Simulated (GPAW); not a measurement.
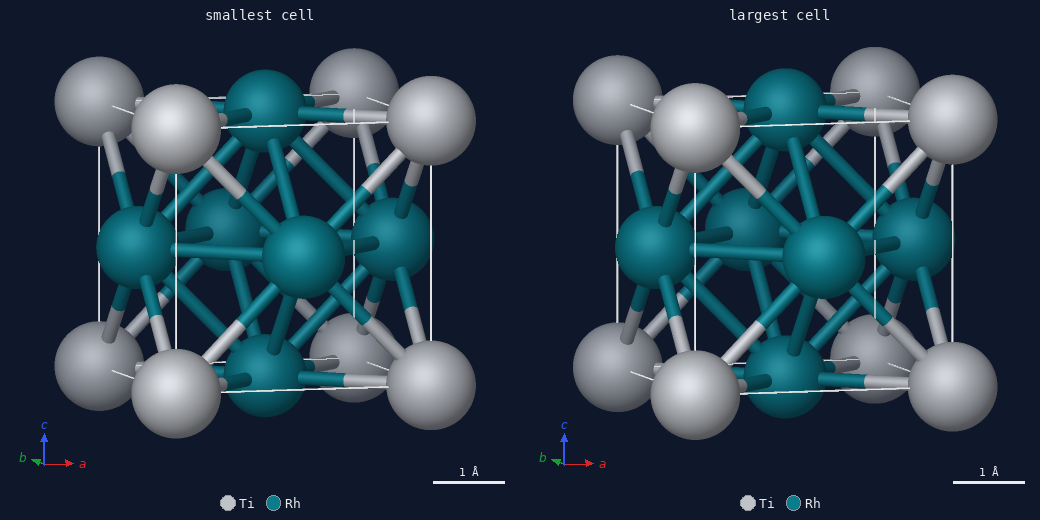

TiRh₃, Cu₃Au (L1₂) type, space group Pm-3m (No. 221), relaxed (cell and atoms, zero pressure) with five choices of dispersion term on top of PBEsol; the smallest and the largest of the relaxed conventional cells are drawn to one scale (sticks follow a distance rule). The start was a structure as deposited in the Crystallography Open Database.

Alike in all runs: GPAW 26.7.0; functional PBEsol; potentials PAW data sets generated in the run's folder for this functional; cutoff 600 eV; k mesh 7 × 7 × 7 on the run's cell of 4 atoms; occupations fermi-dirac, width 0.05 eV; no spin polarisation; no spin-orbit coupling. All runs are metallic.

| level | volume (Å³/atom) | a (Å) |
| --- | --- | --- |
| D3 | ? | ? |
| D4 | 13.57 | 3.787 |
| none | 13.80 | 3.808 |
| D3(BJ)-ATM | 13.53 | 3.782 |
| D3(BJ) | 13.41 | 3.772 |

Q: Fill in the row of D3.

A: Volume 13.45 Å³/atom; a 3.775 Å. That is between D3(BJ) and D3(BJ)-ATM in volume.

Q: Order the levels by the relaxed volume, smallest first.

A: D3(BJ) (13.41 Å³/atom), D3 (13.45 Å³/atom), D3(BJ)-ATM (13.53 Å³/atom), D4 (13.57 Å³/atom), none (13.80 Å³/atom). Rows within a few tenths of a per cent can't be told apart.

Caveat: later steps reuse the first step's grids; pairwise dispersion terms can overbind metals strongly.

Run times: 5 timed runs behind this (inputs of 4 atoms) took 99 s to 2.4 min of wall time each (median 2 min), on one thread of Intel Xeon Platinum 8488C (Sapphire Rapids). For example: PBEsol+D4 cell relaxation, 99 s; PBEsol cell relaxation, 1.8 min; PBEsol+D3(BJ) cell relaxation, 2.3 min; PBEsol+D3 cell relaxation, 2.4 min. The times give a sense of scale, and aren't a controlled comparison. The hosts were shared with other jobs.
